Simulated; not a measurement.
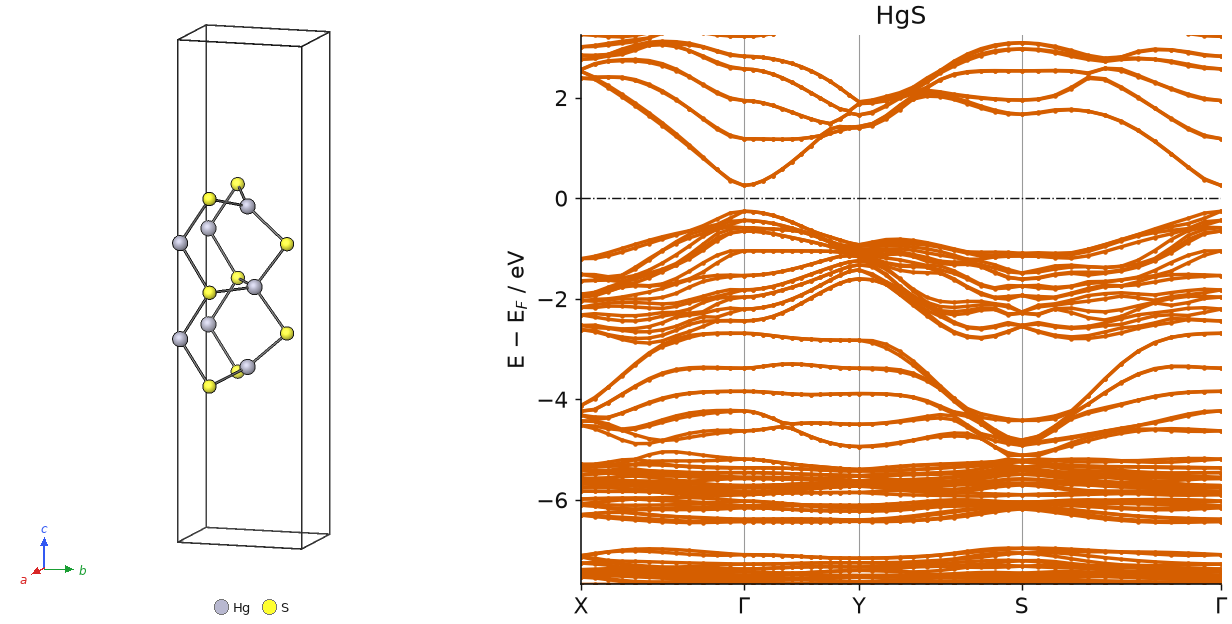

Band structure, beside the structure. Energies are counted from the Fermi level.

The material is a (110) slab cut from HgS (F-43m), ended by HgS planes, 10 atoms in the cell.

Method: DFT PBE, spin-orbit coupling, plane waves, PAW, 8×6×1 k mesh, 420 eV cutoff.

Q: Is there a gap? Give its size, its kind and where the band edges lie.

A: The bands leave a gap. The gap along this path is 0.51 eV and direct: both edges lie at Γ.

Q: How much do the top valence band and the lowest conduction band disperse along the path?

A: The top valence band spans 0.9 eV and the lowest conduction band 2.1 eV.

Q: What are the direct gaps at Y, Γ and X?

A: The direct gaps are 2.33 eV at Y, 0.51 eV at Γ and 3.59 eV at X.

Cost: the PBE single point with spin-orbit coupling behind this (10 atoms in its input) needed 21 min of wall time on 4 threads of Arm Neoverse V1, with a peak memory of 8.6 GiB. The host was shared with other jobs. The program was a development build.
